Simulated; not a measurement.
The calculation's input:

```
crystal:
  lattice:
    - [4.072911, 0.0, 0.0]
    - [-0.000264, 4.080363, 0.0]
    - [-0.010607, -0.019123, 5.066643]
  atoms:
    - { symbol: Li, position: [0.991668, 0.010515, 0.000832] }
    - { symbol: Li, position: [0.495239, 0.492378, 0.501655] }
    - { symbol: B, position: [0.501138, 0.495693, 0.002732] }
    - { symbol: B, position: [0.995871, 0.003016, 0.500112] }
    - { symbol: H, position: [0.000815, 0.758846, 0.639506] }
    - { symbol: H, position: [0.239011, 0.000428, 0.360877] }
    - { symbol: H, position: [0.999466, 0.252706, 0.632939] }
    - { symbol: H, position: [0.499693, 0.245436, 0.87256] }
    - { symbol: H, position: [0.254427, 0.503064, 0.139071] }
    - { symbol: H, position: [0.748938, 0.501414, 0.13901] }
    - { symbol: H, position: [0.500927, 0.739669, 0.862901] }
    - { symbol: H, position: [0.743706, 0.998129, 0.369204] }
kpoints:
  mp_grid: { grid: [6, 6, 4] }
hamiltonian:
  xc: pbesol
scf:
  occupations: { method: fermi_dirac, width: 0.03 }
relax:
  f_tol: 0.01
  cell: {}
  max_steps: 120
output:
  write_density: true
  write_potential: true
  elf: true
  volumetric_format: npy
```

Command:

```sh
dft run input.yaml --threads 4 --pin off --max-ram 4608MiB --backend cpu --events-out ev --progress --plain --runs-dir out
```

Below, planes, directions and counts refer to the conventional cell (a = 4.58 Å, b = 4.35 Å, c = 5.04 Å, α = 89.98°, β = 94.51°, γ = 90.00°).

The fields are those of the relaxed geometry.

Space group P2₁/m; a structure from a database of computed crystals, not necessarily the ambient phase; started from the database structure prototype, which need not be the ambient phase.

These are results of DFT, PBEsol, plane waves, PAW, not measurements.

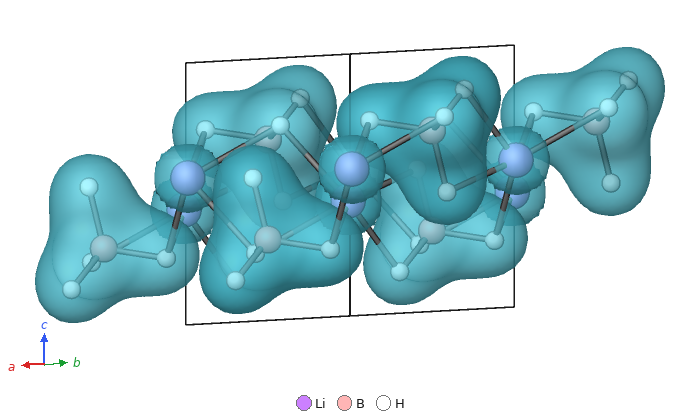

LiBH₄. Isosurface of the valence charge density (pseudo) at 0.2 e/Å³ (cyan), seen along [110]. Sticks mark near contacts.

The density is the valence pseudo-density of a PAW calculation; it isn't the true density close to the nuclei.

What does this surface tell about the bonding?

At this value the density breaks into separate islands; it holds about 75 % of the electrons treated as valence (semicore included). It bridges the shortest B–H (1.22 Å) contacts, where the density stays above the isovalue. It is pinched off along the shortest Li–H (1.94 Å), Li–H (1.99 Å) and Li–H (2.04 Å) contacts. On the grid the lowest density along these lines, outside the cores, is 1.1 e/Å³ (B–H, 1.22 Å), 0.12 e/Å³ (Li–H, 1.94 Å), 0.1 e/Å³ (Li–H, 1.99 Å) and 0.1 e/Å³ (Li–H, 2.04 Å).

Does the calculation give a band gap?

It is gapped, with a Kohn–Sham gap of 6.2 eV on the k-point mesh, an upper bound to the gap of this method.

Time and hardware: the PBEsol relaxation behind this (12 atoms in its input) took 25 s on 4 threads of AMD EPYC 9R45 (Zen 5), with a peak memory of 0.55 GiB. The host was shared, and the program was a development build.
